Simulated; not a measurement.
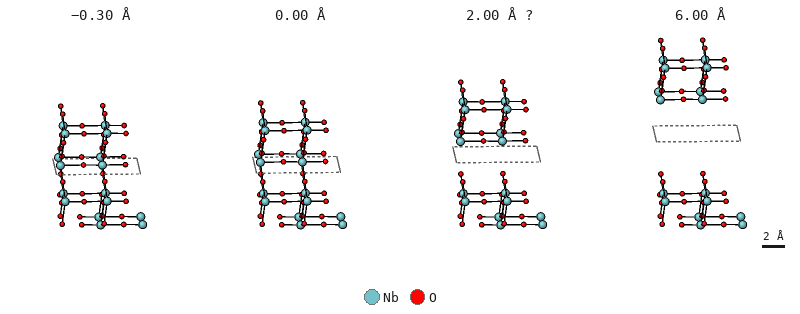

A crystal of Nb2O5 (C2/m): the crystal is pulled apart rigidly along the normal of the (1 0 0) plane of the conventional cell, at a cut between a plane of O below and one of Nb/O above, 1.89 Å apart. One cut stands in each cell, which starts 12.9 Å high; nothing is relaxed, and the dashed outline marks the cut. The picture is a ball-and-stick view of the layers on both sides of the cut, seen from the side, nearly along the cut plane.

The calculation used DFT PBEsol, scalar-relativistic, plane waves, PAW. (plane-wave cutoff 420 eV; k-point mesh 7 × 7 × 2; occupations gaussian; smearing width 0.05 eV; no spin polarisation). Energies (free energies at the smearing named) are counted from the relaxed crystal.

| opening (Å) | ΔE per area (J/m²) |
| --- | --- |
| −0.30 | 1.88 |
| 0.00 | 0.00 |
| 0.25 | 0.54 |
| 0.50 | 1.54 |
| 1.00 | 3.34 |
| 2.00 | ? |
| 3.00 | 5.33 |
| 6.00 | 5.68 |

Estimate the missing energy from the other rows, and compare with the calculation.

A straight line between the two neighbours gives 4.33 J/m². A cubic through the four nearest rows (0.50, 1.00, 3.00, 6.00) gives, with Lagrange weights, (−0.5818)(1.54) + (1.2000)(3.34) + (0.4000)(5.33) + (−0.0182)(5.68) = 5.14 J/m². The calculation gives 4.88 J/m², so the cubic is 0.26 J/m² too high and the straight line 0.55 J/m² too low, as the curve bends downwards here.

The whole profile:

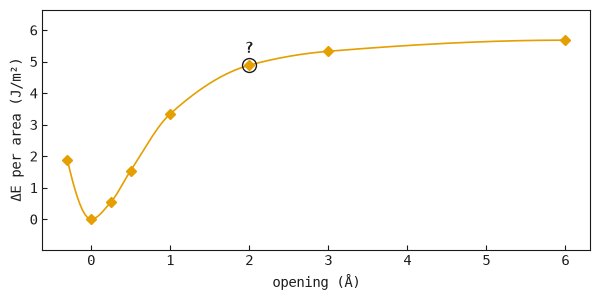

Time and hardware: 8 of the runs behind this (PBEsol single point; inputs of 14 atoms) took 16 to 54 s of wall time each (median 34 s), on 2 threads of Arm Neoverse V2. Launch command: `dft run input.yaml --threads 2 --pin off --max-ram 5120MiB --backend cpu --events-out ev --progress --plain --runs-dir out`. The hosts were shared, and the program was a development build.
